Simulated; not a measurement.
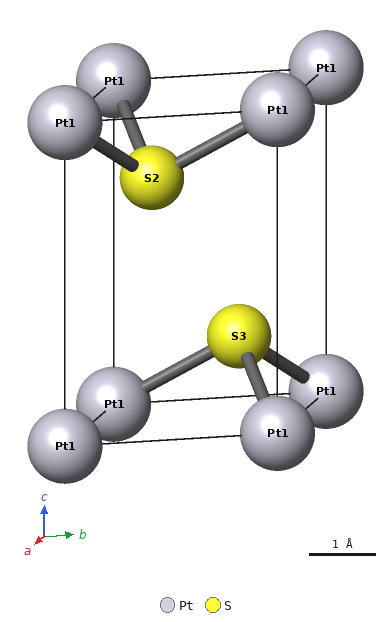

The input geometry of run A (ball-and-stick view of the cell of the calculation, seen slightly off an axis; atoms are numbered from 1 in the order of the input). An atom can appear more than once, as a periodic image. Near neighbours in the periodic cell (some may lie outside the picture): Pt has 6 S at 2.27 Å; S has 3 Pt at 2.27 Å.

# PtS2: a changed input and its effect

System: PtS2 (P-3m1, 3 atoms in the cell).
Method of run A: Kohn-Sham DFT of a periodic cell, PBE, built-in PAW, no spin polarisation.

The structure derives from an entry of the Crystallography Open Database. Text and figures count atoms from 1; the logs count them from 0 in places.

## The input, run A
```yaml
crystal:
  lattice:
    - [3.401472, 0.0, 0.0]
    - [-1.700736, 2.9457611623, 0.0]
    - [0.0, 0.0, 5.0388]
  atoms:
    - { symbol: Pt, position: [0.0, 0.0, 0.0] }
    - { symbol: S, position: [0.6666666667, 0.3333333333, 0.773] }
    - { symbol: S, position: [0.3333333333, 0.6666666667, 0.227] }
hamiltonian:
  xc: pbe
  pseudopotentials: { kind: paw }
kpoints:
  mp_grid: { grid: [8, 8, 5] }
scf:
  occupations: { method: fermi_dirac, width: 0.05 }
output:
  forces: true
  stress: true
  eigenvalues: true
  write_density: true
  write_potential: true
  elf: true
  volumetric_format: npy
```

Command:
```bash
dft run input.yaml --threads 2 --pin off --max-ram 5632MiB --backend cpu --events-out ev --progress --plain --runs-dir out
```

Hardware: 2 threads of Arm Neoverse V1, 24 GiB of memory available, shared host.

## Output, shortened to warnings, some set-up lines, iterations and results (run A)
```
Basis set: ecut = 420 eV, 977 PW (Γ), exchange–correlation on 48×48×72 points (8 copies of the dense FFT grid, shifted against one another)
Symmetry: 12 space group operations
k-points: 40 of 320
Initial density: superposition of atomic densities (neutral atoms: chi_scale 0, normalization atom), corrected by the library's trained network
[...]
SCF iter   1: F=—  HF=-14327.439804 eV  |F-HF|=—  |Δ(HF+E_count)|=         —  Δρ=3.87e-3  dr2=7.66e-3  ethr=1.77e-3  ⟨swp⟩=5.9  Hψ=3999  notcnv=0
SCF iter   2: F=—  HF=-14327.438122 eV  |F-HF|=—  |Δ(HF+E_count)|=   1.68e-3  Δρ=2.08e-3  dr2=2.84e-3  ethr=2.55e-5  ⟨swp⟩=2.2  Hψ=1306  notcnv=0
SCF iter   3: F=—  HF=-14327.438065 eV  |F-HF|=—  |Δ(HF+E_count)|=   5.66e-5  Δρ=5.84e-4  dr2=1.93e-4  ethr=9.47e-6  ⟨swp⟩=2.0  Hψ=1190  notcnv=0
SCF iter   4: F=—  HF=-14327.438051 eV  |F-HF|=—  |Δ(HF+E_count)|=   1.35e-5  Δρ=2.41e-4  dr2=2.65e-5  ethr=6.45e-7  ⟨swp⟩=2.7  Hψ=1139  notcnv=0
SCF iter   5: F=—  HF=-14327.438053 eV  |F-HF|=—  |Δ(HF+E_count)|=   1.25e-6  Δρ=8.90e-5  dr2=6.30e-6  ethr=8.84e-8  ⟨swp⟩=2.0  Hψ=1160  notcnv=0
SCF iter   6: F=—  HF=-14327.438053 eV  |F-HF|=—  |Δ(HF+E_count)|=   1.83e-7  Δρ=3.36e-5  dr2=8.52e-7  ethr=2.10e-8  ⟨swp⟩=2.0  Hψ=1119  notcnv=0
SCF iter   7: F=-14327.438053 eV  HF=-14327.438053 eV  |F-HF|=1.58e-8  |Δ(HF+E_count)|=   2.46e-7  Δρ=5.19e-6  dr2=1.44e-8  ethr=3.33e-10  ⟨swp⟩=7.2  Hψ=5355  notcnv=0
SCF 1 converged in 7 iterations: F = -14327.438053 eV  dr2 = 1.44e-8
SCF converged after 7 iterations
Free energy (F): -14327.438053 eV
Harris-Foulkes:  -14327.438053 eV  (|F-HF|=1.58e-8)
Internal energy: -14327.438052 eV  (E = F + TS)
E sigma→0 (E₀):  -14327.438052 eV
Entropy (-TS):   -0.000001 eV (-0.000 meV/atom)
Fermi energy:    13.002649 eV
--- Per-component energies (eV) ---
  E_band       = -287.066604
  E_kinetic    = 864.343067
  E_local      = -3118.703031  (includes V_loc(G=0)·N_el)
  E_nonlocal   = 255.291371
  E_hartree    = 1247.695052
  E_xc         = -461.094142
  E_vxc        = -484.583992  (∫ρ·V_xc dr)
  E_paw        = -10654.746054  (= ΣΔE_a)
  E_vpaw       = -298.804499  (= ΣTr[D̂ρ^β])
  E_aug_tail   = 0.000203  (compensation charges beyond the density's cutoff)
  E_ewald      = -2460.224518
  E_smearing   = -0.000001  (= −TS)
  E_closure    = 0.000000  (closes the sum)
  Σ components = -14327.438053   (vs F -14327.438053, Δ=0.00e0)
--- Forces (eV/Å), atoms counted from 1 ---
  atom   1  Pt    -0.00000000     0.00000000     0.00000000
  atom   2  S     -0.00000000     0.00000000    -2.76856518
  atom   3  S      0.00000000    -0.00000000     2.76856518
  max |Σ_I F_I| component: 6.94e-18 eV/Å
--- Stress (GPa, compression-positive) ---
       35.727735       0.000000       0.000000
       -0.000000      35.727735      -0.000000
        0.000000      -0.000000      23.603637
  P = ⅓ Tr σ = 31.6864 GPa (316.864 kbar)
```

The input of run B differs as follows (lines with − go, lines with + come):
```diff
-    - [3.401472, 0.0, 0.0]
-    - [-1.700736, 2.9457611623, 0.0]
+    - [3.5432, 0.0, 0.0]
+    - [-1.7716, 3.0685012107, 0.0]
-  mp_grid: { grid: [8, 8, 5] }
+  mp_grid: { grid: [7, 7, 5] }
```

Predict how the results change.

With the same functional and potentials, run B lies 206.1 meV per atom lower (other lines of the input change too). The gap on the mesh goes from 1.15 to 0.88 eV. The pressure goes from 31.69 to 11.61 GPa. The largest force goes from 2.769 to 1.258 eV/Å. The volume per atom goes from 16.83 to 18.26 Å³. The number of SCF iterations is the same. The irreducible k-points go from 40 to 32. The plane waves at Γ go from 977 to 1043.

## Output, shortened to warnings, some set-up lines, iterations and results (run B)
```
Basis set: ecut = 420 eV, 1043 PW (Γ), exchange–correlation on 48×48×72 points (8 copies of the dense FFT grid, shifted against one another)
Symmetry: 12 space group operations
k-points: 32 of 245
Initial density: superposition of atomic densities (neutral atoms: chi_scale 0, normalization atom), corrected by the library's trained network
[...]
SCF iter   1: F=—  HF=-14328.056451 eV  |F-HF|=—  |Δ(HF+E_count)|=         —  Δρ=3.36e-3  dr2=6.27e-3  ethr=1.77e-3  ⟨swp⟩=5.8  Hψ=3127  notcnv=0
SCF iter   2: F=—  HF=-14328.056206 eV  |F-HF|=—  |Δ(HF+E_count)|=   2.44e-4  Δρ=1.77e-3  dr2=2.26e-3  ethr=2.09e-5  ⟨swp⟩=2.2  Hψ=1038  notcnv=0
SCF iter   3: F=—  HF=-14328.056203 eV  |F-HF|=—  |Δ(HF+E_count)|=   3.31e-6  Δρ=5.14e-4  dr2=1.70e-4  ethr=7.53e-6  ⟨swp⟩=2.0  Hψ=970  notcnv=0
SCF iter   4: F=—  HF=-14328.056189 eV  |F-HF|=—  |Δ(HF+E_count)|=   1.40e-5  Δρ=2.07e-4  dr2=2.34e-5  ethr=5.67e-7  ⟨swp⟩=2.7  Hψ=914  notcnv=0
SCF iter   5: F=—  HF=-14328.056216 eV  |F-HF|=—  |Δ(HF+E_count)|=   2.68e-5  Δρ=7.50e-5  dr2=5.01e-6  ethr=7.79e-8  ⟨swp⟩=2.0  Hψ=897  notcnv=0
SCF iter   6: F=—  HF=-14328.056216 eV  |F-HF|=—  |Δ(HF+E_count)|=   5.44e-7  Δρ=2.96e-5  dr2=7.16e-7  ethr=1.67e-8  ⟨swp⟩=2.0  Hψ=882  notcnv=0
SCF iter   7: F=-14328.056217 eV  HF=-14328.056217 eV  |F-HF|=1.82e-8  |Δ(HF+E_count)|=   1.89e-7  Δρ=3.83e-6  dr2=7.79e-9  ethr=3.33e-10  ⟨swp⟩=7.0  Hψ=4133  notcnv=0
SCF 1 converged in 7 iterations: F = -14328.056217 eV  dr2 = 7.79e-9
SCF converged after 7 iterations
Free energy (F): -14328.056217 eV
Harris-Foulkes:  -14328.056217 eV  (|F-HF|=1.82e-8)
Internal energy: -14328.056206 eV  (E = F + TS)
E sigma→0 (E₀):  -14328.056211 eV
Entropy (-TS):   -0.000011 eV (-0.004 meV/atom)
Fermi energy:    11.403479 eV
--- Per-component energies (eV) ---
  E_band       = -320.282579
  E_kinetic    = 855.127785
  E_local      = -3139.944596  (includes V_loc(G=0)·N_el)
  E_nonlocal   = 255.083269
  E_hartree    = 1243.842423
  E_xc         = -457.843613
  E_vxc        = -480.237869  (∫ρ·V_xc dr)
  E_paw        = -10654.117288  (= ΣΔE_a)
  E_vpaw       = -297.993639  (= ΣTr[D̂ρ^β])
  E_aug_tail   = 0.000189  (compensation charges beyond the density's cutoff)
  E_ewald      = -2430.204375
  E_smearing   = -0.000011  (= −TS)
  E_closure    = 0.000000  (closes the sum)
  Σ components = -14328.056217   (vs F -14328.056217, Δ=0.00e0)
--- Forces (eV/Å), atoms counted from 1 ---
  atom   1  Pt    -0.00000000     0.00000000     0.00000000
  atom   2  S      0.00000000    -0.00000000    -1.25798189
  atom   3  S     -0.00000000     0.00000000     1.25798189
  max |Σ_I F_I| component: 2.22e-16 eV/Å
--- Stress (GPa, compression-positive) ---
       12.181478       0.000000      -0.000000
        0.000000      12.181478       0.000000
       -0.000000       0.000000      10.468585
  P = ⅓ Tr σ = 11.6105 GPa (116.105 kbar)
```

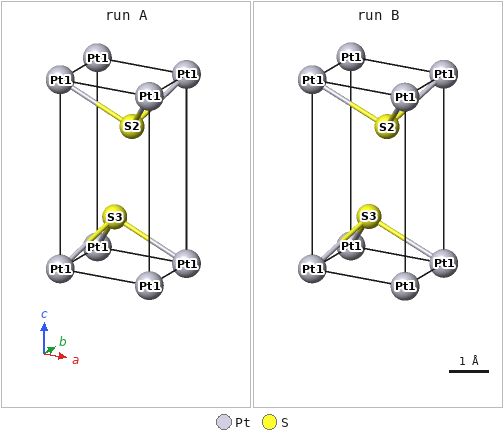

The two input geometries at one scale (ball-and-stick view of the cell of the calculation, seen slightly off an axis). No atom moves by more than 0.005 Å relative to the cell. The volume changes by +8.5 %, with a = b 3.401 → 3.543 Å (+4.2 %), c stays at 5.039 Å. Among the contacts that change: Pt1–S2 2.273 → 2.344 Å.

## The two runs side by side

```tsv
quantity	run A	run B
outcome	converged	converged
free energy per atom (eV)	−4775.8127	−4776.0187
gap on the mesh (eV)	1.15	0.88
pressure (GPa)	31.69	11.61
volume per atom (Å³)	16.83	18.26
largest force (eV/Å)	2.769	1.258
SCF iterations	7	7
irreducible k-points	40	32
plane waves at Γ	977	1043
wall time (shared host)	1.4 s	1.3 s
```

For both runs: Spin–orbit coupling is left out, which matters for Pt. For run A: The cell is under a pressure of 32 GPa at this level, so it is not at its volume of zero pressure. For run B: The cell is under a pressure of 11.6 GPa at this level, so it is not at its volume of zero pressure.
